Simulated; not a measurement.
**Geometry relaxation, with input and output: WS2 (part 1 of 2)**

The run: geometry relaxation of WS2 (P-6m2, 3 atoms in the cell). Method and program: DFT r2SCAN, scalar-relativistic, plane waves, PAW, no spin polarisation.

The structure derives from a Materials Project entry. It belongs to a series of runs on one base structure; here: volume × 1.06, shape and atoms relaxed. Figures and captions count atoms from 1; the log counts them from 0 in places.

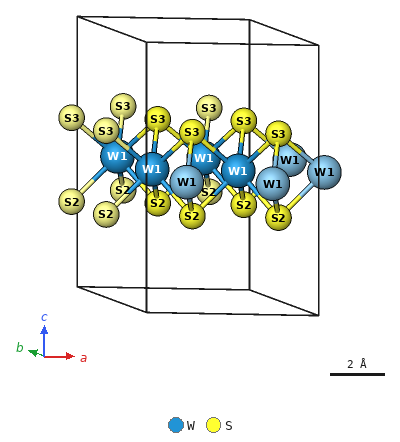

Fig. 1: The starting structure (ball-and-stick view of the 2 × 2 repeat of the cell, with the vacuum cut short, seen slightly off an axis; neighbours outside the cell are drawn fainter; atoms are numbered from 1 in the order of the input).

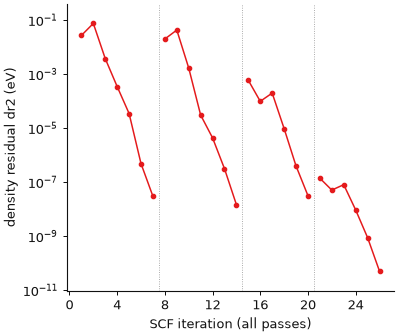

Fig. 2: Convergence of the self-consistent field: density residual dr2 against the SCF iteration. The dotted lines part the SCF passes of the relaxation: geometry steps, rejected trials and re-solves on a re-selected basis. The passes take 7, 7, 6 and 6 iterations.

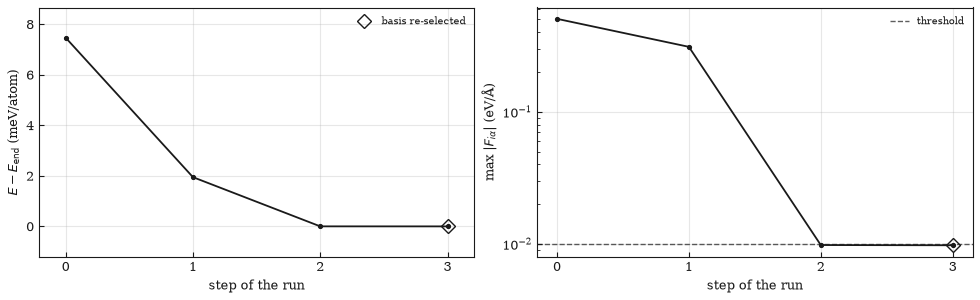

Fig. 3: Progress of the relaxation, step by step (the first geometry is step 0 here and step 1 in the log).

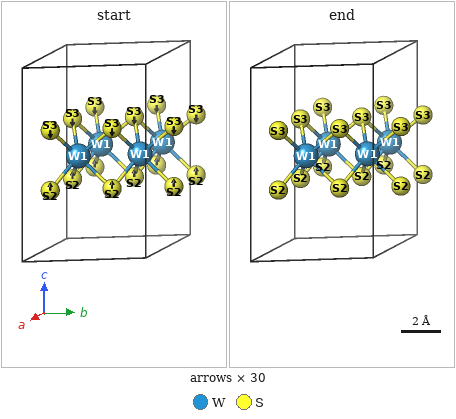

Fig. 4: Before (left) and after (right) the relaxation, at one scale (ball-and-stick view of the 2 × 2 repeat of the cell, with the vacuum cut short, with bonded neighbours outside it, seen slightly off an axis). The black arrows give the displacements (without the part carried along by the change of the cell), magnified 30 times. Over 2 geometry steps the energy falls by 7.5 meV per atom. Largest force component: 0.51 eV/Å at the start, 0.0098 eV/Å at the end. The largest moves relative to the cell, 0.015 Å, are those of S2 and S3. W stays in place. In the plane the drawn cell goes a 6.423 → 6.364 Å (−0.9 %), b 6.423 → 6.364 Å (−0.9 %). Among the contacts that change: W1–S2 2.432 → 2.410 Å. The space group stays P-6m2 (No. 187). A last SCF at the same geometry on a re-selected plane-wave basis shifts the energy by next to nothing (0.0 meV per atom). (Atoms are counted from 1 in the order of the input.)

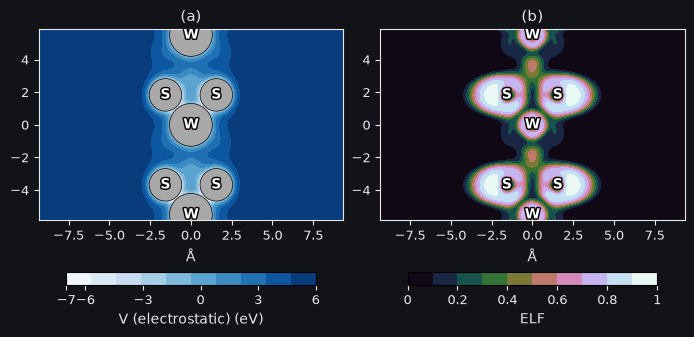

Fig. 5: (a) electrostatic potential energy of an electron; (b) electron localisation function on the (110) plane of the conventional cell. Grey discs, where drawn, cover atomic cores. The section cuts through W and S sites. W–S (2.41 Å): the ELF is about 0.50 at the midpoint. The ELF has a maximum of about 0.55 in the space between the atoms. The strong features right at W lie inside the PAW spheres (semicore, d or f shells) and say nothing about bonding. Outside the cores the potential energy rises away from the atoms and is highest about 2.7 Å from the nearest atoms; outside the discs it spans about 12 eV, and its zero is arbitrary. The fields are those of the smooth PAW valence density.

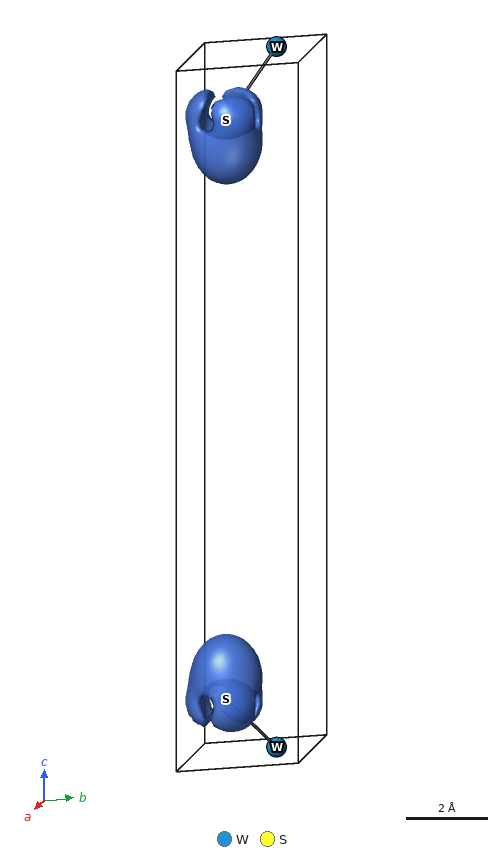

Fig. 6: Isosurface of the electron localisation function at 0.8 (blue), seen slightly off an axis. Only the valence region is drawn (cores and ρ < 0.01 e/Å³ removed). Sticks mark near contacts. The outline is the cell set on symmetry axes. Along the contacts the grid gives the following. W–S (2.41 Å): the ELF is about 0.50 at the midpoint.

The input and output of the run follow.

The input:
```yaml
crystal:
  lattice:
    - [3.211727014, 0.0, 0.0]
    - [-1.605863507, 2.7814371841, 0.0]
    - [0.0, 0.0, 17.6266856584]
  atoms:
    - { symbol: W, position: [0.3333333333, 0.6666666667, 0.0] }
    - { symbol: S, position: [0.6666666667, 0.3333333333, 0.9106969753] }
    - { symbol: S, position: [0.6666666667, 0.3333333333, 0.0893030247] }
basis:
  ecutwfc: 500
kpoints:
  mp_grid: { grid: [12, 12, 2] }
hamiltonian:
  xc: r2scan
scf:
  occupations: { method: gaussian, width: 0.02 }
output:
  forces: true
  stress: true
  eigenvalues: true
  write_density: true
  write_potential: true
  elf: true
  volumetric_format: npy
relax:
  adjacent_minimum: "off"
  f_tol: 0.01
  max_steps: 30
  cell: { stress_tol: 0.1, fix: [volume] }
```

Launched with:
```bash
dft run input.yaml --threads 1 --pin off --max-ram 2560MiB --backend cpu --events-out ev --progress --plain --runs-dir out
```

Log:
```
Engine: dft, x86_64-unknown-linux-gnu
Pseudopotentials: kind: paw
Pseudopotential: W, paw, valence charge 14, recommended cutoff 500 eV (meta_gga), W.paw
Pseudopotential: S, paw, valence charge 6, recommended cutoff 500 eV (meta_gga), S.paw
Functional definition: r2SCAN
  parameter k0 = 0.174
  parameter k1 = 0.065
  parameter a1 = 4.9479
  exchange = r2scan_x(k0 = k0, k1 = k1, a1 = a1)
  correlation = r2scan_c
Crystal: 3 atoms, lattice volume = 157.463 Å³
Basis set: ecut = 500 eV, 3971 PW (Γ), exchange–correlation on 96×96×540 points (64 copies of the dense FFT grid, shifted against one another)
Bands: 17, of which v1, the nominal top of the filled ones, is band 13 counted from 1 (12 counted from 0)
Symmetry: 12 space group operations
Space group: P-6m2 (ITA 187), of the structure as read, at distance tolerance 5.4e-5 Å
k-points: 38 of 288 (time reversal used)
Non-local potential: W, projectors of the file, l = 0: 3, l = 1: 2, l = 2: 2, l = 3: 1
Non-local potential: S, projectors of the file, l = 0: 2, l = 1: 2, l = 2: 2
PAW form: soft (Blöchl's): semilocal exchange-correlation on the pseudo side does not see the compensation charge
PAW frozen core: W, regenerated for the run's functional (the file was generated under x = pbe(κ = 0.804, μ = 0.2195149727645171), c = pbe(β = 0.06672455060314922))
PAW frozen core: S, regenerated for the run's functional (the file was generated under x = pbe(κ = 0.804, μ = 0.2195149727645171), c = pbe(β = 0.06672455060314922))
PAW one-centre angular grid: W, 590 points (default); XC on 160 Gauss nodes
PAW one-centre angular grid: S, 302 points (default); XC on 160 Gauss nodes
Initial density: superposition of atomic densities (neutral atoms: chi_scale 0, normalization atom), corrected by the library's trained network
Initial wavefunctions: pseudopotential atomic-orbital guess
Functional: x = r2scan, c = r2scan; τ floored in thin density (d = 2e-4 eV/Å³)
SCF iter   1: F=—  HF=-12211.522665 eV  |F-HF|=—  |Δ(HF+E_count)|=         —  Δρ=4.61e-3  dr2=2.75e-2  dr2_τ=7.60e-2  ethr=1.77e-3  ⟨swp⟩=9.5  Hψ=4623  notcnv=0
preconditioner: auto → none  [insulator: Δε(μ)=1.801 eV  Ē_g=9.001 eV  σ=0.020 eV  W_gap=1.00  n_scr=10 (ndim 8)  ℏωp=12.6 eV  f_vac=0.622  D(μ)=0.00/eV (n_scr^D=0)  ε∞_Penn≈2.9]
SCF iter   2: F=—  HF=-12211.598088 eV  |F-HF|=—  |Δ(HF+E_count)|=   7.54e-2  Δρ=4.25e-3  dr2=7.65e-2  dr2_τ=4.49e-3  ethr=1.06e-4  ⟨swp⟩=4.3  Hψ=2022  notcnv=0
SCF iter   3: F=—  HF=-12211.588034 eV  |F-HF|=—  |Δ(HF+E_count)|=   1.01e-2  Δρ=2.00e-3  dr2=3.81e-3  dr2_τ=3.69e-4  ethr=1.06e-4  ⟨swp⟩=3.0  Hψ=1206  notcnv=0
SCF iter   4: F=—  HF=-12211.591109 eV  |F-HF|=—  |Δ(HF+E_count)|=   3.07e-3  Δρ=4.96e-4  dr2=3.51e-4  dr2_τ=5.02e-5  ethr=1.46e-5  ⟨swp⟩=2.7  Hψ=1231  notcnv=0
SCF iter   5: F=—  HF=-12211.591253 eV  |F-HF|=—  |Δ(HF+E_count)|=   1.44e-4  Δρ=1.11e-4  dr2=3.53e-5  dr2_τ=1.38e-6  ethr=1.35e-6  ⟨swp⟩=2.8  Hψ=1410  notcnv=0
SCF iter   6: F=—  HF=-12211.591329 eV  |F-HF|=—  |Δ(HF+E_count)|=   7.65e-5  Δρ=2.59e-5  dr2=4.92e-7  dr2_τ=4.29e-8  ethr=1.36e-7  ⟨swp⟩=2.4  Hψ=966  notcnv=0
SCF iter   7: F=-12211.591332 eV  HF=-12211.591332 eV  |F-HF|=5.13e-8  |Δ(HF+E_count)|=   2.63e-6  Δρ=5.09e-6  dr2=3.03e-8  dr2_τ=2.14e-9  ethr=3.85e-10  ⟨swp⟩=15.7  Hψ=6560  notcnv=0
SCF 1 converged in 7 iterations: F = -12211.591332 eV  dr2 = 3.03e-8
  greatest PAW one-centre occupation: 0.999 electrons in one spin orbital (limit 2), on the W atom at site 0 (counted from 0), in its partial waves of l = 0
relax step   1: F+E_penalty+E_count = -12211.59133208 eV  Δ(F+E_penalty+E_count) = +0.000e0 eV  max|allowed force component| = 5.052e-1 eV/Å  Δτ_max = 0.0000 Å  P = -1.570 GPa  Ω = 157.463 Å³  fix = [volume]  reactions: volume -1.570 GPa  (7 SCF iters, dr2 threshold 1.00e-7 eV, accepted)
Initial density: handed on by an earlier stage of this run
Initial wavefunctions: those handed on with the density
iter 1 solved again at ethr=6.46e-5 eV; its pass at ethr=3.10e-3 eV (dr2=1.68e-2 eV) is discarded
SCF iter   1: F=—  HF=-12211.573297 eV  |F-HF|=—  |Δ(HF+E_count)|=         —  Δρ=2.85e-3  dr2=2.03e-2  dr2_τ=2.60e-2  ethr=6.46e-5  ⟨swp⟩=2.0  Hψ=5131  notcnv=0
eigensolver tolerance schedule calibrated: the retry pair's looser diagonalisation under-reported the residual by θ = 0.17 (0.10/decade); ethr = c·dr2/N_el runs at the constant in force after the calibration composes with the one it found (an armed cap, an earlier calibration), c = 9.3e-2
preconditioner: auto → none  [insulator: Δε(μ)=1.624 eV  Ē_g=9.224 eV  σ=0.020 eV  W_gap=1.00  n_scr=10 (ndim 8)  ℏωp=12.6 eV  f_vac=0.632  D(μ)=0.00/eV (n_scr^D=0)  ε∞_Penn≈2.9]
SCF iter   2: F=—  HF=-12211.614934 eV  |F-HF|=—  |Δ(HF+E_count)|=   4.16e-2  Δρ=2.79e-3  dr2=4.35e-2  dr2_τ=2.79e-3  ethr=6.46e-5  ⟨swp⟩=4.1  Hψ=1577  notcnv=0
SCF iter   3: F=—  HF=-12211.607659 eV  |F-HF|=—  |Δ(HF+E_count)|=   7.27e-3  Δρ=1.10e-3  dr2=1.71e-3  dr2_τ=4.62e-5  ethr=6.46e-5  ⟨swp⟩=3.1  Hψ=1179  notcnv=0
SCF iter   4: F=—  HF=-12211.607810 eV  |F-HF|=—  |Δ(HF+E_count)|=   1.51e-4  Δρ=1.88e-4  dr2=3.10e-5  dr2_τ=1.37e-5  ethr=6.14e-6  ⟨swp⟩=2.4  Hψ=1223  notcnv=0
SCF iter   5: F=—  HF=-12211.607893 eV  |F-HF|=—  |Δ(HF+E_count)|=   8.28e-5  Δρ=7.77e-5  dr2=4.43e-6  dr2_τ=4.91e-7  ethr=1.11e-7  ⟨swp⟩=2.6  Hψ=1245  notcnv=0
SCF iter   6: F=—  HF=-12211.607895 eV  |F-HF|=—  |Δ(HF+E_count)|=   2.07e-6  Δρ=1.20e-5  dr2=3.20e-7  dr2_τ=9.74e-8  ethr=1.59e-8  ⟨swp⟩=2.6  Hψ=1154  notcnv=0
SCF iter   7: F=-12211.607895 eV  HF=-12211.607895 eV  |F-HF|=2.67e-9  |Δ(HF+E_count)|=   7.50e-8  Δρ=3.44e-6  dr2=1.49e-8  dr2_τ=2.97e-9  ethr=1.08e-9  ⟨swp⟩=14.5  Hψ=6189  notcnv=0
SCF 2 converged in 7 iterations: F = -12211.607895 eV  dr2 = 1.49e-8
relax step   2: F+E_penalty+E_count = -12211.60789499 eV  Δ(F+E_penalty+E_count) = -1.656e-2 eV  max|allowed force component| = 3.101e-1 eV/Å  Δτ_max = 0.0518 Å  P = +0.295 GPa  Ω = 157.463 Å³  energy of the carried Pulay correction = -1.002e-17 eV  fix = [volume]  reactions: volume +0.295 GPa  (7 SCF iters, dr2 threshold 3.00e-7 eV, accepted)
Basis set: ecut = 500 eV, 3983 PW (Γ), exchange–correlation on 96×96×540 points (64 copies of the dense FFT grid, shifted against one another)
iter 1 solved again at ethr=2.88e-6 eV; its pass at ethr=3.10e-3 eV (dr2=7.50e-4 eV) is discarded
```

Timing: a run of the r2SCAN fixed-volume relaxation behind this (3 atoms in its input) took 98 s of wall time on one thread of Intel Xeon Platinum 8259CL (Skylake/Cascade Lake), with a peak memory of 0.73 GiB. The host was shared, and the program was a development build.
